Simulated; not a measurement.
The coordinates of a crystal:

```cif
data_structure
_symmetry_space_group_name_H-M 'P 1'
_symmetry_Int_Tables_number 1
_cell_length_a 2.4455
_cell_length_b 4.2335
_cell_length_c 6.7353
_cell_angle_alpha 90.000
_cell_angle_beta 90.000
_cell_angle_gamma 90.000
_cell_volume 69.73
loop_
_atom_site_label
_atom_site_type_symbol
_atom_site_fract_x
_atom_site_fract_y
_atom_site_fract_z
_atom_site_occupancy
C1 C 0.50000 0.66670 0.50000 1
C2 C 0.00000 0.83330 0.50000 1
C3 C 0.50000 0.16670 0.00000 1
C4 C 0.00000 0.33330 0.00000 1
C5 C 0.00000 0.66670 0.00000 1
C6 C 0.50000 0.83330 0.00000 1
C7 C 0.00000 0.16670 0.50000 1
C8 C 0.50000 0.33330 0.50000 1
```

Q: Give a crystallographic description of this input.

A: The element is carbon. It belongs to space group Fmmm (No. 69) and has a face-centred orthorhombic lattice. The cell holds eight atoms. The C atoms are each bonded to three C in a trigonal planar arrangement at 1.41 Å. The contacts within bonding distance build C layers parallel to (001).

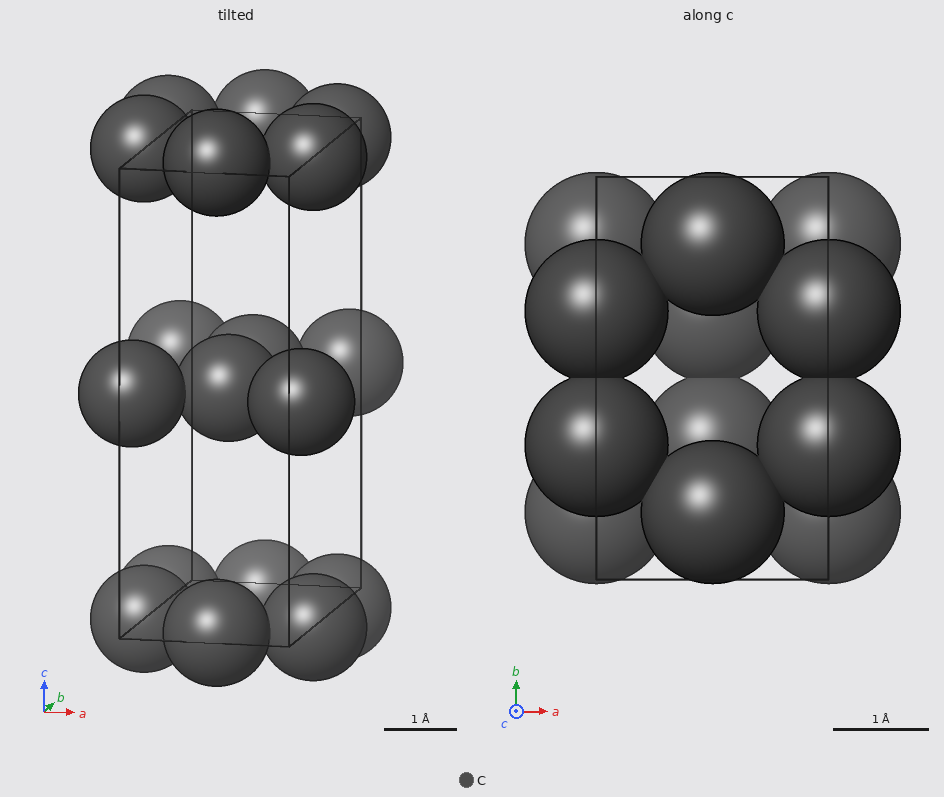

The figure gives a space-filling picture of the atoms, viewed slightly off an axis and along the c axis. Thin lines show the conventional unit cell, with boundary atoms drawn in all their periodic places.

The cell started as a structure listed in the Materials Project. This is the structure after a relaxation with the program, DFT LDA, scalar-relativistic, plane waves, PAW.

Run time: a run of the LDA cell relaxation behind this (4 atoms in its input) took 2.2 min of wall time on one thread of AMD EPYC 7R43 (Zen 3), with a peak memory of 0.49 GiB. Launch command: `dft run input.yaml --threads 1 --pin off --max-ram 2560MiB --backend cpu --events-out ev --progress --plain --runs-dir out`. The host was shared with other jobs. The program was a development build.
